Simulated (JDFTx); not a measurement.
## Energy of TiAu along an even scaling of the cell

System: TiAu (Pm-3m, 2 atoms in the cell).
Method: Kohn-Sham DFT of a periodic cell, PBE, PseudoDojo-SR-PBE-0.5-standard, no spin polarisation (JDFTx 1.7.0 (patched build)).

The 7 runs differ only in the geometry, by an even scaling of the cell at fixed fractional positions. The structure derives from an entry of the Crystallography Open Database.

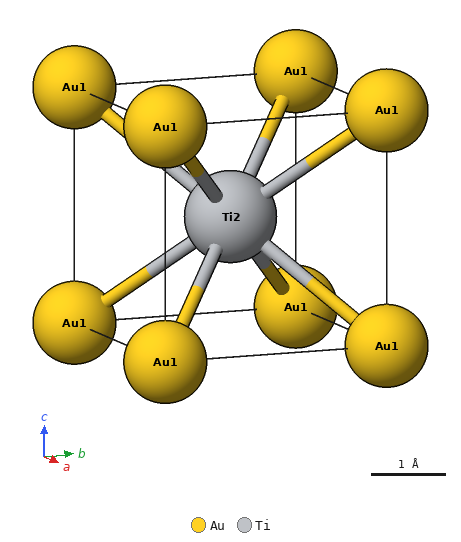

Figure 1. The structure of run 4 (ball-and-stick view of the cell of the calculation, seen slightly off an axis; atoms are numbered from 1 in the order of the input).

**Input of run 4**
```
lattice \
    6.1491688095     0.0000000000     0.0000000000 \
    0.0000000000     6.1491688095     0.0000000000 \
    0.0000000000     0.0000000000     6.1491688095
coords-type Lattice
ion Au     0.0000000000     0.0000000000     0.0000000000 1
ion Ti     0.5000000000     0.5000000000     0.5000000000 1

ion-species pseudo/Au.upf
ion-species pseudo/Ti.upf
elec-cutoff 42 336
elec-ex-corr gga-PBE
kpoint-folding 8 8 8
elec-smearing Fermi 0.0018374661
elec-n-bands 22
electronic-SCF nIterations 100 energyDiffThreshold 1e-09
electronic-minimize nIterations 30 energyDiffThreshold 1e-7
forces-output-coords Cartesian

dump-name run.$VAR
dump End Ecomponents EigStats BandEigs Kpoints Forces Stress
```

Command:
```bash
jdftx -c 1 -i TiAu.in -o TiAu.out
```

Run 3 differs from it as follows:
```diff
-    6.1491688095     0.0000000000     0.0000000000 \
-    0.0000000000     6.1491688095     0.0000000000 \
-    0.0000000000     0.0000000000     6.1491688095
+    6.1078979767     0.0000000000     0.0000000000 \
+    0.0000000000     6.1078979767     0.0000000000 \
+    0.0000000000     0.0000000000     6.1078979767
```

**Results, with one run withheld**

```tsv
run	volume per atom (Å³)	free energy per atom, from the lowest run given (meV)	pressure (GPa)
1	16.194	39.21	11.60
2	16.538	18.50	7.70
3	16.883	?	?
4	17.228	0.00	1.12
5	17.572	0.60	−1.65
6	17.917	6.82	−4.11
7	18.261	18.04	−6.31
```

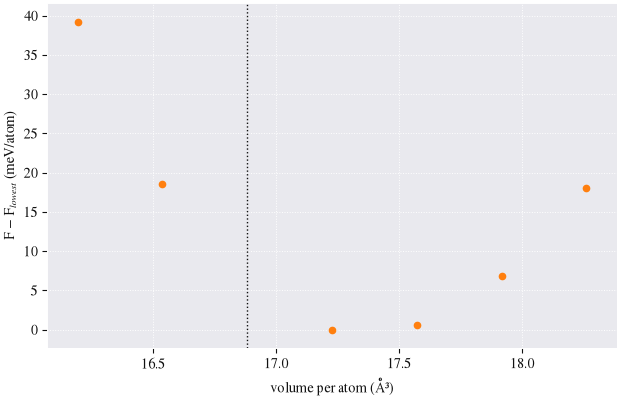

Figure 2. Free energy per atom of the runs given; the dotted line marks run 3.

Estimate the energy of run 3 from the others.

A cubic polynomial in V^(−2/3) (the Birch–Murnaghan form), fitted to the 6 runs given, misses them by at most 0.01 meV per atom. With x = V^(−2/3) − 0.14973 Å⁻², it reads F = −0.20253 + 924.73 x + 7.7683e+05 x² + 2.1147e+06 x³ (meV per atom). At run 3 it gives 5.70 meV per atom, and the run itself gives 5.71. The slope of the fit gives a pressure −dF/dV of 4.23 GPa there, and the run prints 4.23 GPa. The fit has its minimum at 17.364 Å³ per atom, where V d²F/dV² gives 141 GPa: the bulk modulus at this level, since symmetry fixes the shape and the positions.

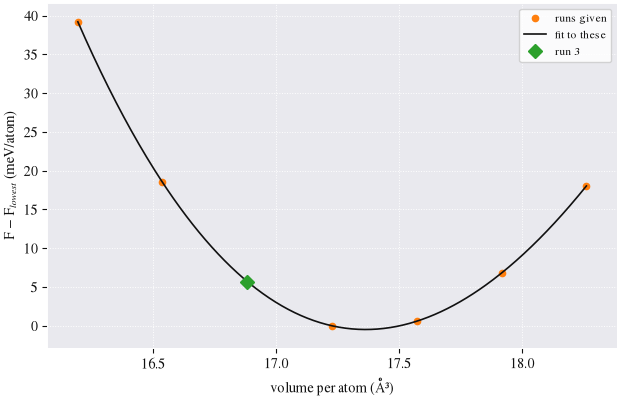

Figure 3. The fit and the withheld run.

**Some lines of the output (run 3)**
```
[...]
unit cell volume = 227.864
     Etot =     -196.2313709830202413
        F =     -196.2325723920872633
	HOMO-LUMO gap: +0.001587
	Optical gap  : +0.003227 at state 16 ( [ +0.125000 +0.125000 +0.250000 ] spin 0 )
```

Notes: Spin–orbit coupling is left out, which matters for Au.

Run times: 7 timed runs behind this (PBE equation of state; inputs of 2 atoms) took 86 s to 2.1 min of wall time each (median 95 s), on one thread of Arm Neoverse V1. The hosts were shared, so the times are rough.
